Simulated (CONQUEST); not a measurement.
Run report: NbAs, single-point calculation at one volume of an equation of state

System: NbAs (I4₁md, 8 atoms in the cell).
Method: Kohn-Sham DFT of a periodic cell, PBEsol, PseudoDojo NC PBEsol, no spin polarisation (CONQUEST 1.3).

The structure derives from an entry of the Crystallography Open Database. It belongs to a series of runs on one base structure; here: volume scaled by 1.0.

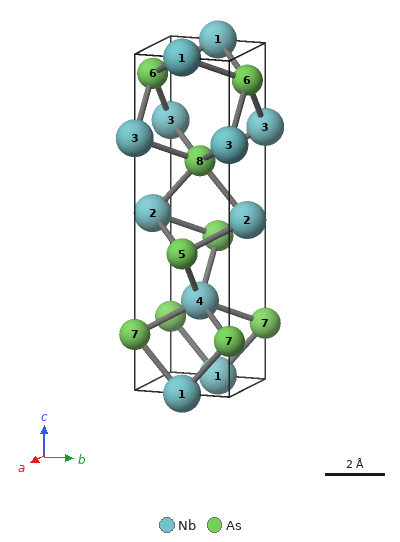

Figure 1. The structure as given in the input (ball-and-stick view of the cell of the calculation, seen slightly off an axis; atoms are numbered from 1 in the order of the input). An atom can appear more than once, as a periodic image.

### Results in brief

| quantity | value |
| --- | --- |
| outcome | converged |
| space group (tolerance 0.01 Å) | I4₁md (109) |
| electrons treated | 112 |
| free energy | −18309.2613 eV |
| gap on the k-point mesh | none (metallic) |
| pressure | 0.36 GPa |
| largest force (length of the vector) | 0.328 eV/Å |
| hardware | 1 thread of Intel Xeon (Granite Rapids), 32 GiB of memory available, shared host |
| wall time | 3 min |
| peak memory | 2 GiB |

### Input file
```
IO.Title NbAs
IO.Coordinates coords.dat
IO.FractionalAtomicCoords T
IO.Iprint 2
IO.Iprint_init 1
General.NumberOfSpecies 2
General.PseudopotentialType hamann
AtomMove.TypeOfRun static
AtomMove.FullStress T
Grid.PointsAlongX 36
Grid.PointsAlongY 36
Grid.PointsAlongZ 120
DM.SolutionMethod diagon
Diag.MPMesh T
Diag.GammaCentred T
Diag.MPMeshX 8
Diag.MPMeshY 8
Diag.MPMeshZ 3
Diag.kT 0.00183747
minE.SCTolerance 1e-6
SC.MaxIters 100
IO.AtomChargeOutput T
%block ChemicalSpeciesLabel
1 92.910 Nb
2 74.920 As
%endblock
```

Run as:
```bash
OMP_NUM_THREADS=1 Conquest
```

### Output
```
Simulation cell dimensions:     6.5228 a0 x     6.5228 a0 x    22.0720 a0

      Atomic coordinates (a0)
         Atom         X         Y         Z  Species
            1    0.0000    3.2614    0.0000        1
            2    3.2614    0.0000   11.0360        1
            3    0.0000    0.0000   16.5540        1
            4    3.2614    3.2614    5.5180        1
            5    0.0000    3.2614    9.1820        2
            6    3.2614    0.0000   20.2180        2
            7    0.0000    0.0000    3.6640        2
            8    3.2614    3.2614   14.7000        2

         Monkhorst-Pack mesh:   8 x   8 x   3 gamma-centred
        This calculation includes non-local pseudopotentials,
         with a maximum core radius of      8.30698119

    Job title: NbAs
    Job to be run: static calculation

    Ground state search:
      Support functions represented with PAO basis
      1:1 PAO to SF mapping
      Non-spin-polarised electrons
      Solving for the K matrix using diagonalisation
      Using Fermi-Dirac smearing

    Integration grid size:     36 x   36 x  120

    Integration grid spacing:  0.181 a0 x 0.181 a0 x 0.184 a0

    Number of species:  2
    --------------------------------------------------------
    |   #  mass (au)  Charge (e)  SF Rad (a0)  NSF  Label  |
    --------------------------------------------------------
    |   1     92.910      13.000        8.645   19  Nb     |
    |   2     74.920      15.000        7.173   18  As     |
    --------------------------------------------------------
          SCF tolerance:                 0.00000100
          SCF iterations:               100

    LibXC version:  6. 2. 2
    Using the GGA functional Perdew, Burke & Ernzerhof SOL
    Using the GGA functional Perdew, Burke & Ernzerhof SOL

           radial cut-off to be used is taken to be max PAO cut-off radius for this species:    8.306981

           greatest ang. mom. for making density from PAOs:  2

           radial cut-off to be used is taken to be max PAO cut-off radius for this species:    6.879799

           greatest ang. mom. for making density from PAOs:  2
    Minimum blocs/proc is     2430. Maximum blocs/proc is     2430
    set_atom_dens: In set_atomic_density, electrons :     112.000000000000
 matrix_size & matrix_size_padH =          148         148

    Screened ion int: energy:    -508.432503338232 Ha

    new_SC_potl: Starting.  Tolerance:  0.10000E-05

    PulayMixSC: Starting Pulay mixing, A_up =  0.500 A_dn =  0.500
    PulayMixSC: Spin non-polarised calculation.
          Harris-Foulkes Energy            :      -673.012387374914624 Ha
          GroundState Energy (E-(1/2)TS)   :      -673.012607681445843 Ha
          Free Energy (E-TS)               :      -673.012827987977062 Ha
          DFT Total Energy                 :      -672.585850980617352 Ha
          Total number of electrons        :       111.999999999997755
    PulayMixSC: Pulay iteration     1 residual:              0.22776E-02
          Harris-Foulkes Energy            :      -672.896739646638252 Ha
          GroundState Energy (E-(1/2)TS)   :      -672.897104501487661 Ha
          Free Energy (E-TS)               :      -672.897469356336956 Ha
          DFT Total Energy                 :      -672.749426462821020 Ha
          Total number of electrons        :       112.000064296699463
    PulayMixSC: Pulay iteration     2 residual:              0.11695E-02
          Harris-Foulkes Energy            :      -672.854939426175179 Ha
          GroundState Energy (E-(1/2)TS)   :      -672.855281844041087 Ha
          Free Energy (E-TS)               :      -672.855624261906996 Ha
          DFT Total Energy                 :      -672.848391890066750 Ha
          Total number of electrons        :       112.000086048365247
    PulayMixSC: Pulay iteration     3 residual:              0.37309E-03
          Harris-Foulkes Energy            :      -672.852341234292567 Ha
          GroundState Energy (E-(1/2)TS)   :      -672.852705385339959 Ha
          Free Energy (E-TS)               :      -672.853069536387238 Ha
          DFT Total Energy                 :      -672.851990104848824 Ha
          Total number of electrons        :       112.000117416003235
    PulayMixSC: Pulay iteration     4 residual:              0.78433E-04
          Harris-Foulkes Energy            :      -672.852234961272643 Ha
          GroundState Energy (E-(1/2)TS)   :      -672.852595080347555 Ha
          Free Energy (E-TS)               :      -672.852955199422581 Ha
          DFT Total Energy                 :      -672.852189315351325 Ha
          Total number of electrons        :       112.000122873144889
    PulayMixSC: Pulay iteration     5 residual:              0.21928E-04
          Harris-Foulkes Energy            :      -672.852218756264392 Ha
          GroundState Energy (E-(1/2)TS)   :      -672.852580132491426 Ha
          Free Energy (E-TS)               :      -672.852941508718573 Ha
          DFT Total Energy                 :      -672.852218519425833 Ha
          Total number of electrons        :       112.000123415798654
    PulayMixSC: Pulay iteration     6 residual:              0.23438E-05
          Harris-Foulkes Energy            :      -672.852218873588754 Ha
          GroundState Energy (E-(1/2)TS)   :      -672.852580203079583 Ha
          Free Energy (E-TS)               :      -672.852941532570412 Ha
          DFT Total Energy                 :      -672.852218867520833 Ha
          Total number of electrons        :       112.000123899308988
    PulayMixSC: Pulay iteration     7 residual:              0.31909E-06
    PulayMixSC: Reached SCF tolerance of  0.31909E-06 after      7 iterations
      | Number of electrons      =       112.000124
      |* band energy as 2Tr[K.H] =      -125.596548632358832 Ha
      |  screened ion-ion energy =      -508.432503338231982 Ha
      |  Ha correction           =         3.724380788033162 Ha
      |  XC correction           =       -42.547508660634001 Ha
      | GS Energy as E-(1/2)TS   =      -672.852580203079583 Ha
      | Free Energy as E-TS      =      -672.852941532570412 Ha
      |* Harris-Foulkes energy   =      -672.852218873588754 Ha
      |* DFT total energy        =      -672.852218867520833 Ha
      |  estimated accuracy      =        -0.000000006067921 Ha

    force: Forces on atoms (Ha/a0)
    force:  Atom   X              Y              Z
    force:     1   0.0000000000   0.0000000000  -0.0063867088
    force:     2  -0.0000000000  -0.0000000000  -0.0063867063
    force:     3   0.0000000000   0.0000000000  -0.0063867202
    force:     4   0.0000000000   0.0000000000  -0.0063866950
    force:     5  -0.0000000000   0.0000000000   0.0061535243
    force:     6   0.0000000000   0.0000000000   0.0061535221
    force:     7  -0.0000000000   0.0000000000   0.0061535251
    force:     8   0.0000000000   0.0000000000   0.0061535213

    force: Maximum force :        0.00638672(Ha/a0) on atom         3 in z direction
    force: Force Residual:        0.00627120 Ha/a0
    force: Total stress:         -0.12828131     0.00000000     0.00000000 GPa
                             0.00000000    -0.12828131     0.00000000
                             0.00000000     0.00000000    -0.82817196
    force: Average pressure:      0.36157819 GPa

    force: Finished force
    get_E_and_F: Change in energy during last step of electronic optimisation: -0.11732E-06

    BIBLIOGRAPHY: Please consider citing the following references in the conquest.bib file

    CONQUEST:         Bowler2002pt, Miyazaki2004, Nakata2020
    Basis:            Bowler2019
    DM:               Bowler:2006xr
    Pseudopotentials: Hamann2013, Bowler2019
    XC references from LibXC:
```

### File coords.dat
```
    6.5227676644     0.0000000000     0.0000000000
    0.0000000000     6.5227676644     0.0000000000
    0.0000000000     0.0000000000    22.0720011356
8
  0.0000000000   0.5000000000   0.0000000000 1 T T T
  0.5000000000   0.0000000000   0.5000000000 1 T T T
  0.0000000000   0.0000000000   0.7500000000 1 T T T
  0.5000000000   0.5000000000   0.2500000000 1 T T T
  0.0000000000   0.5000000000   0.4160000000 2 T T T
  0.5000000000   0.0000000000   0.9160000000 2 T T T
  0.0000000000   0.0000000000   0.1660000000 2 T T T
  0.5000000000   0.5000000000   0.6660000000 2 T T T
```

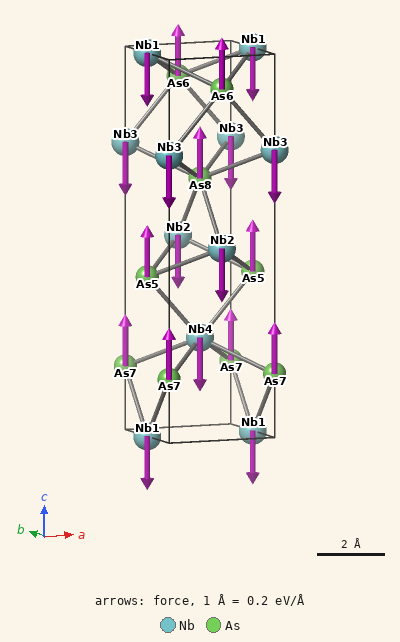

Figure 2. Forces on the atoms as pink arrows (ball-and-stick view of the cell of the calculation, seen slightly off an axis; atoms are numbered from 1 in the order of the input). The largest act on all 4 Nb atoms (0.33 eV/Å); all 4 As atoms (0.32 eV/Å). The geometry is not a stationary point of this energy.

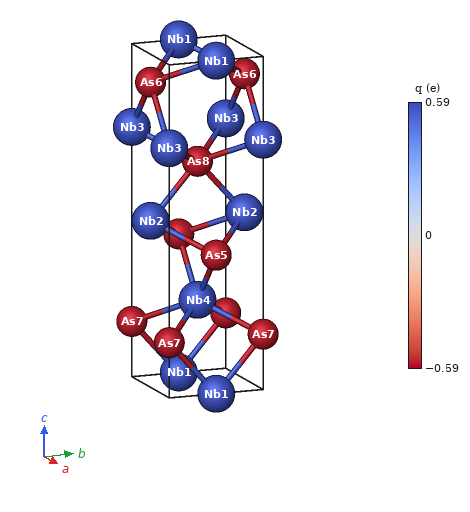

Figure 3. Mulliken charges, as the colour of each atom (ball-and-stick view of the cell of the calculation, seen slightly off an axis; atoms are numbered from 1 in the order of the input). By element: Nb +0.56 and As −0.56 e.
